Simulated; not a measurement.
Input file:

```
crystal:
  lattice:
    - [-5.0122276274, 2.8938109699, 3.2948837584]
    - [0.0, -5.7876219398, 3.2948837584]
    - [5.0122276274, 2.8938109699, 3.2948837584]
  atoms:
    - { symbol: B, position: [0.2500478118, 0.7423881324, 0.9983419792] }
    - { symbol: B, position: [0.4998208351, 0.4926138142, 0.9983415191] }
    - { symbol: B, position: [0.7536989368, 0.2464312648, 1.0031324085] }
    - { symbol: B, position: [0.9990650153, 0.7423813405, 0.2493091483] }
    - { symbol: B, position: [1.0038654884, 0.9962667778, 1.0031333966] }
    - { symbol: B, position: [0.2659674648, 0.5051348741, 0.2635206711] }
    - { symbol: B, position: [0.499812278, 0.241629378, 0.2493067548] }
    - { symbol: B, position: [0.7647122199, 0.757277473, 0.5124298595] }
    - { symbol: B, position: [0.7550710826, 0.9976376717, 0.2542622094] }
    - { symbol: B, position: [0.9990602717, 0.492602843, 0.4990789923] }
    - { symbol: B, position: [0.2500346202, 0.2416254595, 0.4990774114] }
    - { symbol: B, position: [0.5050026042, 0.7506998023, 0.7590565658] }
    - { symbol: B, position: [0.5101421493, 1.0038328527, 0.5094097314] }
    - { symbol: B, position: [0.7605717261, 0.499452884, 0.7547393069] }
    - { symbol: B, position: [1.0038644438, 0.2464313191, 0.7529659015] }
    - { symbol: B, position: [0.2549955035, 0.9976406438, 0.7543431137] }
    - { symbol: "N", position: [0.5884025322, 0.0801978242, 0.337595863] }
    - { symbol: "N", position: [0.837632941, 0.8309710641, 0.3375975665] }
    - { symbol: "N", position: [0.0754093994, 0.5719290363, 0.3286312018] }
    - { symbol: "N", position: [0.3383269945, 0.0801975663, 0.5876715953] }
    - { symbol: "N", position: [0.3292540556, 0.3147229682, 0.3305234779] }
    - { symbol: "N", position: [0.5998030112, 0.8428598888, 0.6005207311] }
    - { symbol: "N", position: [0.8343755498, 0.5786549423, 0.5828650513] }
    - { symbol: "N", position: [0.0869044114, 0.0793599452, 0.8360608396] }
    - { symbol: "N", position: [0.0841997768, 0.3267663506, 0.5832784943] }
    - { symbol: "N", position: [0.3383329386, 0.8309756497, 0.8369063583] }
    - { symbol: "N", position: [0.5907625204, 0.5824638965, 0.839225492] }
    - { symbol: "N", position: [0.8367893951, 0.0793562018, 0.0861695681] }
    - { symbol: "N", position: [0.8367924533, 0.3294703791, 0.8360601671] }
    - { symbol: "N", position: [0.0842054807, 0.8265832622, 0.0834734699] }
    - { symbol: "N", position: [0.329376279, 0.5719426664, 0.0746959055] }
    - { symbol: "N", position: [0.5840148164, 0.326770564, 0.0834718259] }
    - { symbol: H, position: [0.4033153105, 0.643100456, 0.4017970527] }
  host:
    lattice:
      - [1.2530569068, 0.7234527425, 3.2948837584]
      - [-1.2530569068, 0.7234527425, 3.2948837584]
      - [0.0, -1.446905485, 3.2948837584]
    atoms:
      - { symbol: B, position: [0.9996975441, 0.9996975441, 0.9996975441] }
      - { symbol: "N", position: [0.3327354559, 0.3327354559, 0.3327354559] }
total_charge: 1
basis:
  ecutwfc: 420
  xc_grid: 2
kpoints:
  mp_grid: { grid: [2, 2, 2], shift: [0.5, 0.5, 0.5] }
hamiltonian:
  xc: pbe
  dispersion: d3bj
scf:
  occupations: { method: gaussian, width: 0.01 }
output:
  forces: true
  stress: false
  eigenvalues: true
  charged_corrections:
    defect_position: [0.515625, 0.546875, 0.5]
    epsilon: [[6.5997, 0.0, 0.0], [0.0, 6.5997, 0.0], [0.0, 0.0, 3.0904]]
  write_density: true
  write_potential: true
  elf: true
  volumetric_format: npy
relax:
  adjacent_minimum: "off"
  f_tol: 0.025
  max_steps: 45
```

Run with:

```sh
dft run input.yaml --threads 4 --pin off --max-ram 10240MiB --backend cpu --events-out ev --progress --plain --runs-dir out
```

The fields are those of the run's last geometry, not of the input's.

These are results of DFT PBE+D3(BJ), scalar-relativistic, plane waves, PAW, not measurements.

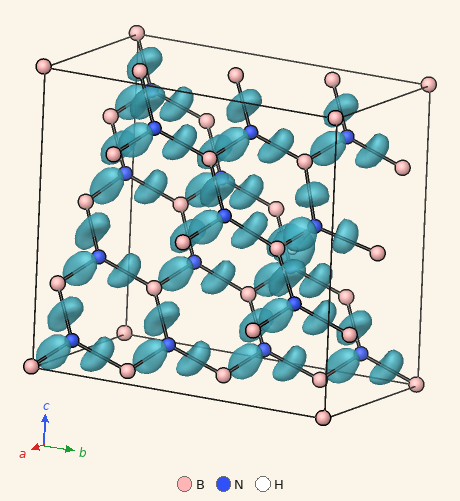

B16HN16 (cell charge +1, with a compensating background) (cell with a defect). Isosurface of the electron localisation function at 0.85 (cyan), seen slightly off an axis. Only the valence region is drawn (cores and ρ < 0.01 e/Å³ removed). Sticks mark near contacts.

Describe the localisation domains.

Answer. The surface consists of 48 regions between bonded B–N atoms (shared pairs) and one region around a hydrogen nucleus, counted in one cell of 33 atoms. Regions shared between cells count once. Along the contacts the grid gives the following. N–H (1.05 Å): the ELF climbs to about 1 towards the hydrogen, as it does in any bond to H; an ordinary covalent bond to hydrogen. B–N (1.42 Å): the ELF peaks at about 0.90 between the atoms, as expected for a short, strongly polar bond.

Metal or insulator at this level of theory?

Answer. It is gapped, with a Kohn–Sham gap of 4.6 eV on the k-point mesh, an upper bound to the gap of this method.

The PBE+D3(BJ) relaxation behind this (33 atoms in its input) took 50 s (wall time) on 4 threads of Arm Neoverse V1, with a peak memory of 0.75 GiB. The machine was shared, and the program was a development build.
